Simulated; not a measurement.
Given this structure:

```cif
data_structure
_symmetry_space_group_name_H-M 'P 63/m m c'
_symmetry_Int_Tables_number 194
_cell_length_a 2.5122
_cell_length_b 2.5122
_cell_length_c 8.3432
_cell_angle_alpha 90.000
_cell_angle_beta 90.000
_cell_angle_gamma 120.000
_cell_volume 45.60
loop_
_atom_site_label
_atom_site_type_symbol
_atom_site_symmetry_multiplicity
_atom_site_Wyckoff_symbol
_atom_site_fract_x
_atom_site_fract_y
_atom_site_fract_z
_atom_site_occupancy
B1 B 2 c 0.33333 0.66667 0.25000 1
N1 N 2 d 0.33333 0.66667 0.75000 1
```

**Work out the structure from the coordinates.**

The material is BN. Space group: P6_3/mmc (No. 194). Lattice: primitive hexagonal. One cell contains 2 B, 2 N, 4 atoms in all. The polyhedra are BN3 triangles; they share corners. B is linked to three N in a trigonal planar arrangement at 1.45 Å. N is linked to three B in a trigonal planar arrangement at 1.45 Å. The bonds build BN layers parallel to (001).

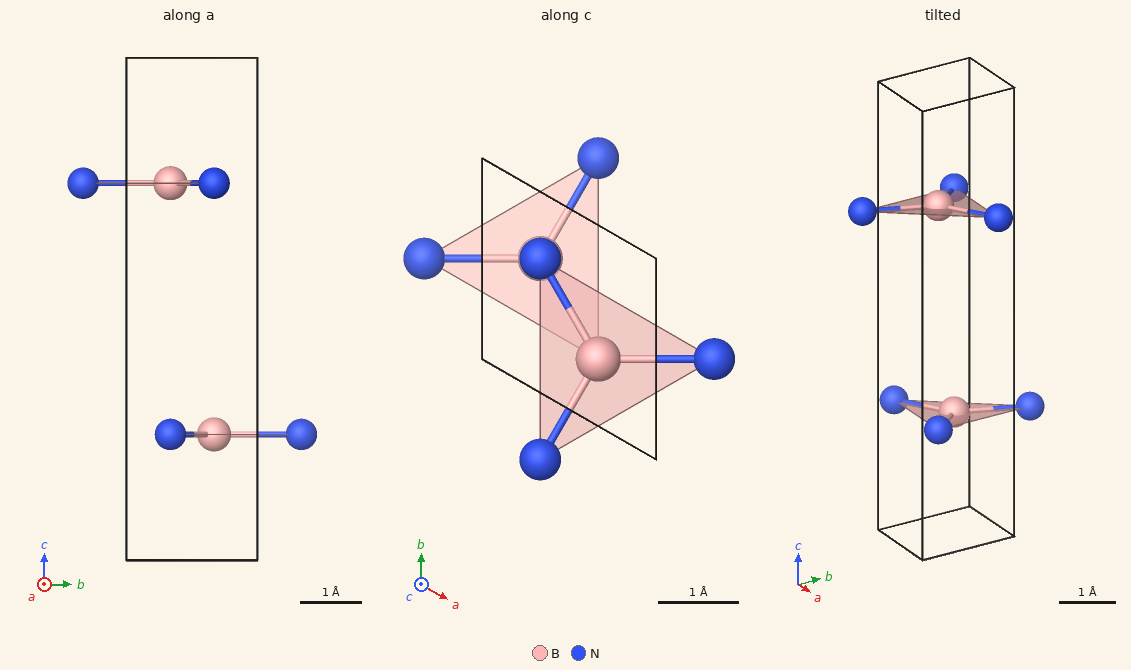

Figure: polyhedral view along the a axis, along the c axis and slightly off an axis. The edges of the conventional unit cell are marked. Some neighbours outside the box are added.

The initial geometry was a structure listed in the Materials Project. It is drawn as it came out of a relaxation with the program, DFT PBE, scalar-relativistic, plane waves, PAW.

A run of the PBE cell relaxation behind this (4 atoms in its input) took 11 s (wall time) on 4 threads of Arm Neoverse V1, with a peak memory of 0.34 GiB. Command: `dft run input.yaml --threads 4 --pin off --max-ram 8192MiB --backend cpu --events-out ev --progress --plain --runs-dir out`. The host was shared, so the time is rough. The program was a development build.
